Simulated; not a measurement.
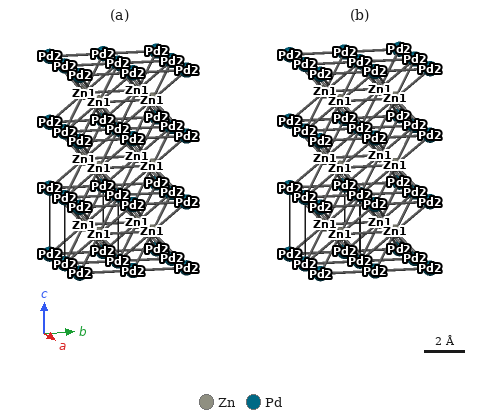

The structure of crystalline ZnPd (a generated structure, set up in P4/mmm) (coarse preliminary run) before (left) and after (right) a relaxation, at one scale.

Style: ball-and-stick. Shown: the cell of the calculation, repeated 2 × 2 × 3 with one cell outlined, slightly off an axis.

Case: Ni → Pd on all its sites, cell and atoms relaxed.

Level of theory: DFT PBEsol, scalar-relativistic, plane waves, PAW. Settings: plane-wave cutoff 420 eV; k-point mesh 8 × 8 × 6; occupations gaussian; smearing width 0.1 eV; no spin polarisation; cell and atoms relaxed; force threshold 0.05 eV/Å; at most 60 steps.

What changed between the two?

The atoms keep their places relative to the cell (all moves are under 0.005 Å). The volume changes by +6.2 %, with a = b 2.776 → 2.848 Å (+2.6 %), c 3.351 → 3.379 Å (+0.8 %). Among the contacts that change: Pd2–Pd2 2.776 → 2.848 Å, Zn1–Zn1 2.776 → 2.848 Å, Zn1–Pd2 2.581 → 2.629 Å. The space group stays P4/mmm (No. 123). The energy falls by 56.4 meV per cell of the calculation in 1 accepted move (2 points after the start). All forces vanish by symmetry, so only the cell relaxes. The pressure goes from 11.75 to −0.05 GPa. At 1 point the geometry stayed and the basis and grid were re-selected for the new cell (energy shift of 1.0 meV per cell of the calculation at most each time).

The PBEsol cell relaxation behind this (2 atoms in its input) took 7.1 s of wall time on one thread (processor not recorded). The program was a development build.
